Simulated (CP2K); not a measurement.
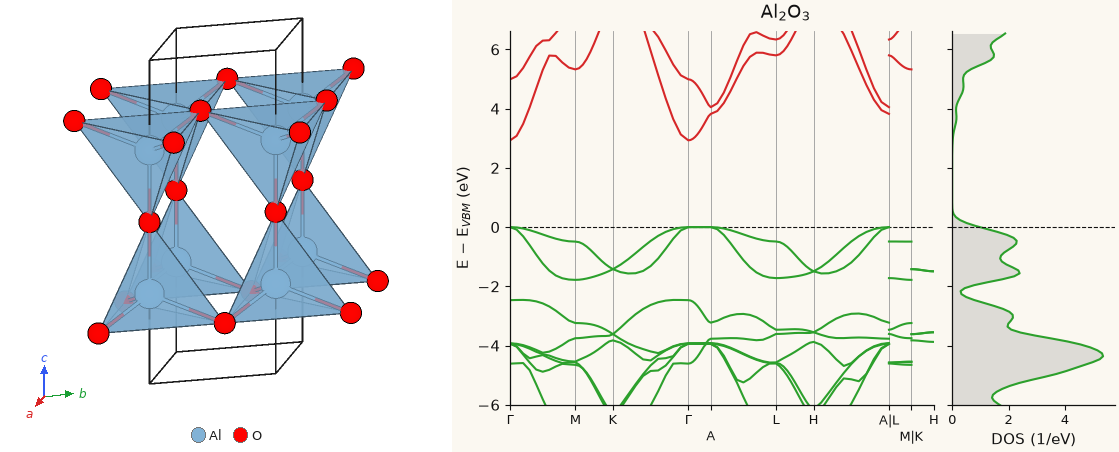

Band structure and density of states, beside the structure. Energies are counted from the top of the valence band. The DOS curve is built from the levels of the k mesh with Gaussians 0.55 eV wide, which also blur the band edges; ripples of that width can come from the mesh.

System: Al2O3, space group P-3m1 (No. 164), 5 atoms in the cell.

```xyz
5
Lattice="3.0175 0.0000 0.0000 -1.5087 2.6132 0.0000 0.0000 0.0000 7.5746" Properties=species:S:1:pos:R:3 pbc="T T T"
Al    0.0000    0.0000    5.4693
Al    0.0000    0.0000    2.1054
O     0.0000    0.0000    3.7873
O     1.5087    0.8711    6.0638
O     0.0000    1.7421    1.5108
```

Level of theory: r2SCAN, POTENTIAL_UZH Al GTH-SCAN-q3, O GTH-SCAN-q6; TZVP-MOLOPT-SCAN-GTH basis, no spin polarisation, no spin-orbit coupling, 10×10×4 k mesh; code CP2K.

What does the band structure say about the gap?

Answer. The bands leave a gap. The gap along this path is 2.93 eV and direct: both edges lie at Γ.

What are the direct gaps at L, Γ and A?

Answer. The direct gaps are 6.29 eV at L, 2.93 eV at Γ and 3.82 eV at A.

The basis of atomic orbitals isn't converged, which shifts gaps and empty levels. LDA, GGA and most meta-GGA functionals understate gaps. The cell is at −8 GPa in this functional and basis. The usual form of Al2O3 is corundum.

Cost: the r2SCAN band structure behind this (5 atoms in its input) needed 63 s on 3 MPI ranks of Intel Xeon 6975P-C (Granite Rapids). Command: `OMP_NUM_THREADS=1 mpirun -n 3 cp2k.psmp -i al2o3_bands.inp -o al2o3_bands.out`. The host was shared with other jobs, which can slow a run.
